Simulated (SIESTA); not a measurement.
# Energy of AlRu along an even scaling of the cell

System: AlRu (2 atoms in the cell).
Method: Kohn-Sham DFT of a periodic cell, PBE, PseudoDojo 0.4 standard, converted to PSML, no spin polarisation (SIESTA 5.4.2).

The 7 runs differ only in the geometry, by an even scaling of the cell at fixed fractional positions. The structure derives from an entry of the Crystallography Open Database.

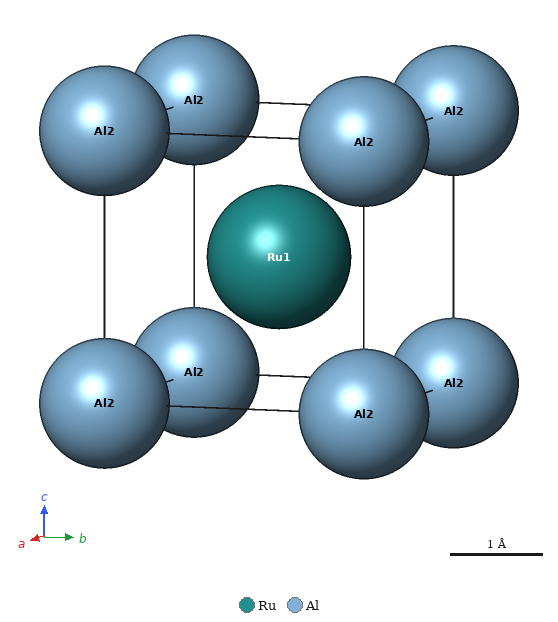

Figure 1. The structure of run 4 (spheres-only view of the cell of the calculation, seen slightly off an axis; atoms are numbered from 1 in the order of the input).

### Input of run 4
```
SystemName                      AlRu
SystemLabel                     AlRu
NumberOfSpecies                 2
NumberOfAtoms                   2
%block ChemicalSpeciesLabel
  1  44 Ru
  2  13 Al
%endblock ChemicalSpeciesLabel

LatticeConstant                 1.0 Ang
%block LatticeVectors
     2.9916000000     0.0000000000     0.0000000000
     0.0000000000     2.9916000000     0.0000000000
     0.0000000000     0.0000000000     2.9916000000
%endblock LatticeVectors
AtomicCoordinatesFormat         Fractional
%block AtomicCoordinatesAndAtomicSpecies
     0.5000000000     0.5000000000     0.5000000000  1  Ru
     0.0000000000     0.0000000000     0.0000000000  2  Al
%endblock AtomicCoordinatesAndAtomicSpecies

%block kgrid.MonkhorstPack
    9   0   0  0.0
    0   9   0  0.0
    0   0   9  0.0
%endblock kgrid.MonkhorstPack
XC.Functional                   GGA
XC.Authors                      PBE
PAO.BasisSize                   DZP
PAO.EnergyShift                 0.002 Ry
Mesh.Cutoff                     800 Ry
OccupationFunction              FD
ElectronicTemperature           0.05 eV
MaxSCFIterations                120
SCF.MustConverge                false
SCF.Mixer.Method                Pulay
SCF.Mixer.Weight                0.25
SCF.Mixer.History               8
SCF.DM.Tolerance                5.0e-05
SCF.H.Tolerance                 1.0e-03 eV
WriteForces                     true
Charge.Mulliken                 end
%block PAO.Basis
  Al 2
  n=3 0 2
    7.312 0.000
  n=3 1 2 P 1
    9.500 0.000
%endblock PAO.Basis
```

Command:
```bash
siesta AlRu.fdf > AlRu.out 2>&1
```

Lattice vectors (Å) and fractional positions of run 4:
```
   2.991600    0.000000    0.000000
   0.000000    2.991600    0.000000
   0.000000    0.000000    2.991600
Ru  0.500000  0.500000  0.500000
Al  0.000000  0.000000  0.000000
```

Run 5 differs from it as follows:
```diff
-     2.9916000000     0.0000000000     0.0000000000
-     0.0000000000     2.9916000000     0.0000000000
-     0.0000000000     0.0000000000     2.9916000000
+     3.0114124979     0.0000000000     0.0000000000
+     0.0000000000     3.0114124979     0.0000000000
+     0.0000000000     0.0000000000     3.0114124979
```

### Results, with one run withheld

| run | volume per atom (Å³) | free energy per atom, from the lowest run given (meV) | pressure (GPa) |
| --- | --- | --- | --- |
| 1 | 12.584 | 54.43 | 19.03 |
| 2 | 12.851 | 27.53 | 13.25 |
| 3 | 13.119 | 9.76 | 8.19 |
| 4 | 13.387 | 0.00 | 3.58 |
| 5 | 13.655 | ? | ? |
| 6 | 13.922 | 1.75 | −4.28 |
| 7 | 14.190 | 11.83 | −7.65 |

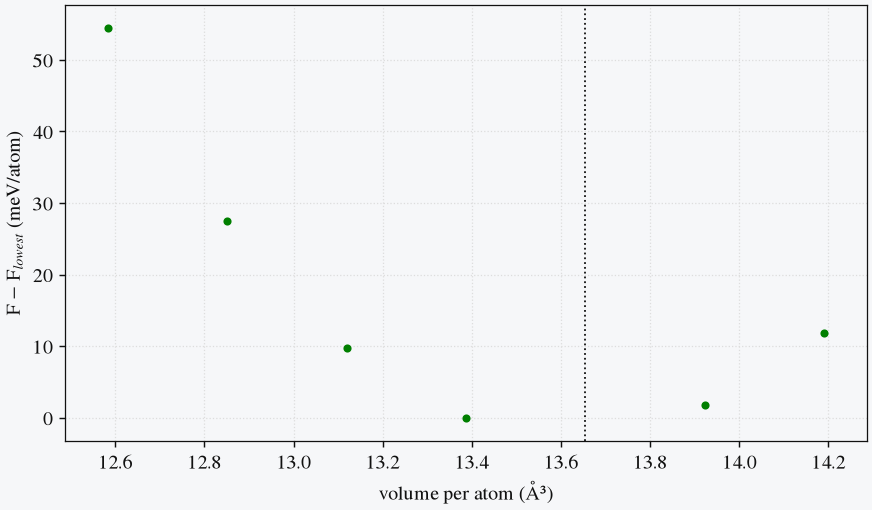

Figure 2. Free energy per atom of the runs given; the dotted line marks run 5.

Fit the runs given and predict run 5.

A cubic polynomial in V^(−2/3) (the Birch–Murnaghan form), fitted to the 6 runs given, misses them by at most 0.05 meV per atom. With x = V^(−2/3) − 0.17794 Å⁻², it reads F = 1.6402 + 3225.5 x + 6.3608e+05 x² + 8.4917e+05 x³ (meV per atom). At run 5 it gives −2.39 meV per atom, and the run itself gives −2.39. The slope of the fit gives a pressure −dF/dV of −0.60 GPa there, and the run prints −0.60 GPa. The fit has its minimum at 13.614 Å³ per atom, where V d²F/dV² gives 203 GPa: the bulk modulus at this level, since symmetry fixes the shape and the positions.

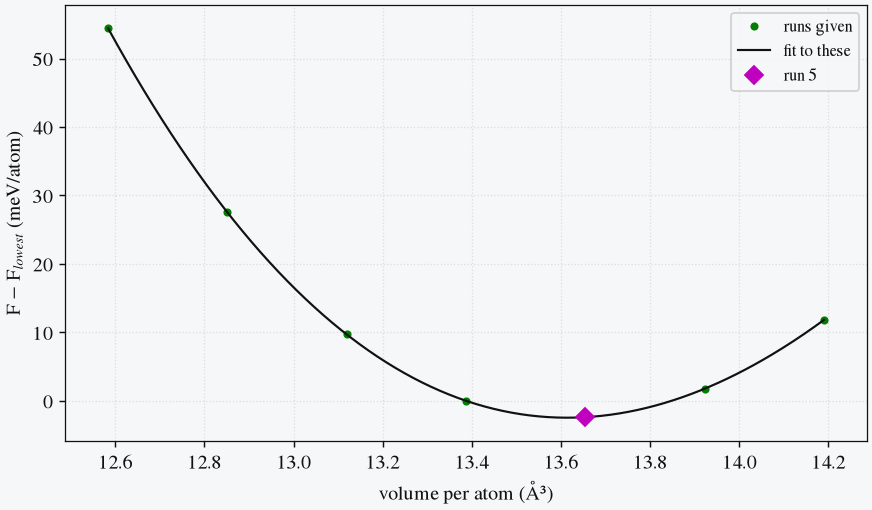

Figure 3. The fit and the withheld run.

### Some lines of the output (run 5)
```
[...]
outcell: Cell volume (Ang**3)        :     27.3093
stepf: Fermi-Dirac step function
siesta: Etot    =     -2811.536494
siesta: FreeEng =     -2811.544111
        iscf     Eharris(eV)        E_KS(eV)     FreeEng(eV)     dDmax    Ef(eV) dHmax(eV)
siesta: E_KS(eV) =            -2814.5487
siesta: E_KS - E_eggbox =     -2814.5487
siesta: Etot    =     -2814.548659
siesta: FreeEng =     -2814.565088
siesta:         Fermi =      -7.197571
siesta: Cell volume =         27.309311 Ang**3
    Orbital volume contribution        =           3.541169 eV
```

Notes: Points of doubt noted for this run: mulliken charges mean little with such far-reaching orbitals. With a small basis of atomic orbitals these values can differ much from converged plane-wave results.

Timing: 7 timed runs behind this (PBE single point; inputs of 2 atoms) took 2.5 to 2.9 min of wall time each (median 2.5 min), on one thread of Arm Neoverse V1. Launch command of the longest: `siesta < AlRu.fdf > AlRu.out 2>&1`. The hosts were shared with other jobs, which can slow a run.
